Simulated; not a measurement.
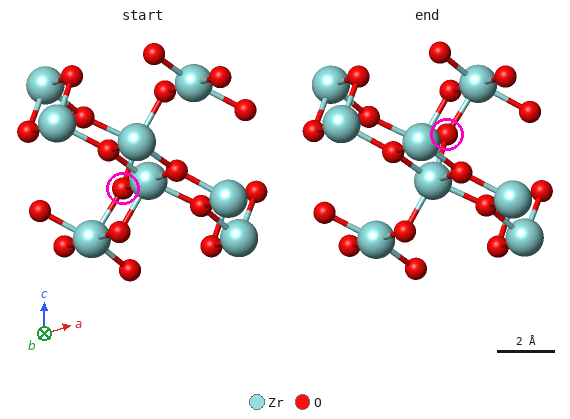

The two relaxed end points of a path for a defect cell of composition Zr6O11 with an O vacancy (17 atoms in the cell). Style: ball-and-stick. Shown: the atoms within 4.8 Å of the middle of the path, along the b axis. The moving atom is ringed, with any periodic copies. Bonds to atoms that aren't drawn are left out.

Level of theory: DFT PBE, scalar-relativistic, plane waves, PAW.

Input
```yaml
crystal:
  lattice:
    - [4.0311985916, 4.0311985916, 0.0]
    - [2.0155992958, 2.0155992958, 5.3802048296]
    - [8.0623971832, -4.0311985916, 0.0]
  atoms:
    - { symbol: Zr, position: [0.0002357766, -0.0004715532, 0.0] }
    - { symbol: Zr, position: [0.3310580259, -0.0020145557, 0.3317311907] }
    - { symbol: Zr, position: [0.6709565298, -0.0020145557, 0.6682688093] }
    - { symbol: Zr, position: [0.0856419846, 0.4972032288, 0.8328123638] }
    - { symbol: Zr, position: [0.4171547866, 0.4972032288, 0.1671876362] }
    - { symbol: Zr, position: [0.7480675179, 0.5038649641, 0.5] }
    - { symbol: O, position: [0.5265899542, 0.6002053513, 0.3364102608] }
    - { symbol: O, position: [0.8732046945, 0.6002053513, 0.6635897392] }
    - { symbol: O, position: [0.794395283, 0.4112094339, 0.0] }
    - { symbol: O, position: [0.1264522045, 0.4029132413, 0.3285955858] }
    - { symbol: O, position: [0.4706345542, 0.4029132413, 0.6714044142] }
    - { symbol: O, position: [0.8990055167, 0.8947369033, 0.8321939354] }
    - { symbol: O, position: [0.20625758, 0.8947369033, 0.1678060646] }
    - { symbol: O, position: [0.5460277986, 0.9079444028, 0.5] }
    - { symbol: O, position: [0.292244865, 0.0972907337, 0.839859905] }
    - { symbol: O, position: [0.6104644013, 0.0972907337, 0.160140095] }
    - { symbol: O, position: [0.9504272302, 0.0991455397, 0.5] }
basis:
  ecutwfc: 420
kpoints:
  mp_grid: { grid: [4, 4, 4] }
hamiltonian:
  xc: pbe
scf:
  occupations: { method: gaussian, width: 0.05 }
output:
  forces: true
neb:
  images: 5
  f_tol: 0.05
  max_iterations: 60
  order_check: false
  final_atoms:
    - { symbol: Zr, position: [-0.0023088909, 0.0027966269, 0.0005209737] }
    - { symbol: Zr, position: [0.3352657279, -0.0038647892, 0.3333333333] }
    - { symbol: Zr, position: [0.6661789307, 0.0027966269, 0.6661456929] }
    - { symbol: Zr, position: [0.0830976347, 0.5004713973, 0.8333333333] }
    - { symbol: Zr, position: [0.4123768625, 0.5020146115, 0.1650645301] }
    - { symbol: Zr, position: [0.7522751927, 0.5020146115, 0.5016021366] }
    - { symbol: O, position: [0.537305418, 0.5920558307, 0.3333333333] }
    - { symbol: O, position: [0.8770757738, 0.6052629842, 0.6655273001] }
    - { symbol: O, position: [0.7910884789, 0.4027091862, -0.0065266125] }
    - { symbol: O, position: [0.1329059928, 0.4008546811, 0.3333333333] }
    - { symbol: O, position: [0.4728690016, 0.4027091862, 0.6731932791] }
    - { symbol: O, position: [1.1843279086, 0.6052629842, 1.0011393666] }
    - { symbol: O, position: [0.2101284667, 0.8997948198, 0.1697436033] }
    - { symbol: O, position: [0.5567433802, 0.8997948198, 0.4969230634] }
    - { symbol: O, position: [0.2889383349, 0.0887899969, 0.8333333333] }
    - { symbol: O, position: [0.6126985596, 0.0970869165, 0.1619289214] }
    - { symbol: O, position: [0.9568811906, 0.0970869165, 0.5047377453] }
  climbing: immediate
```

Command:
```bash
dft run input.yaml --threads 4 --pin off --max-ram 9216MiB --backend cpu --events-out ev --progress --plain --runs-dir out
```

Question: What barrier does the band find between them, and by what path?

Answer: The two ends have the same energy, and the highest point, image 3, lies 2.29 eV above the start. It is a vacancy jump: a nearby atom moves into the empty site and leaves its own site empty. An O atom travels furthest, 2.48 Å from end to end, along [2 −2 1], on a straight line. At the highest image its nearest neighbour (Zr) is 1.92 Å away, against 2.05 Å at the start, and the surrounding atoms stand up to 0.30 Å off the mean of their end positions. The band converged in 12 iterations, with a climbing image at the top.

Energies of the converged images:

```csv
image,path (Å),E (eV)
0,0.00,0.000
1,0.56,0.282
2,1.12,1.585
3,1.69,2.286
4,2.25,1.585
5,2.81,0.282
6,3.37,0.000
```

The geometry at the top of the path:

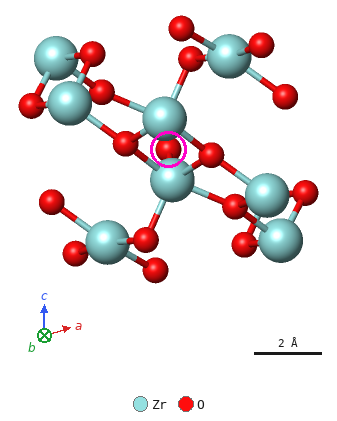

Limits of the set-up: the periodic images lie only 5.7 Å apart, so the values are limited by the cell's size.

Cost: the PBE path search behind this (17 atoms in its input) took 26 min (wall time) on 4 threads of Arm Neoverse V2, with a peak memory of 3.7 GiB. The host was shared with other jobs. The program was a development build.
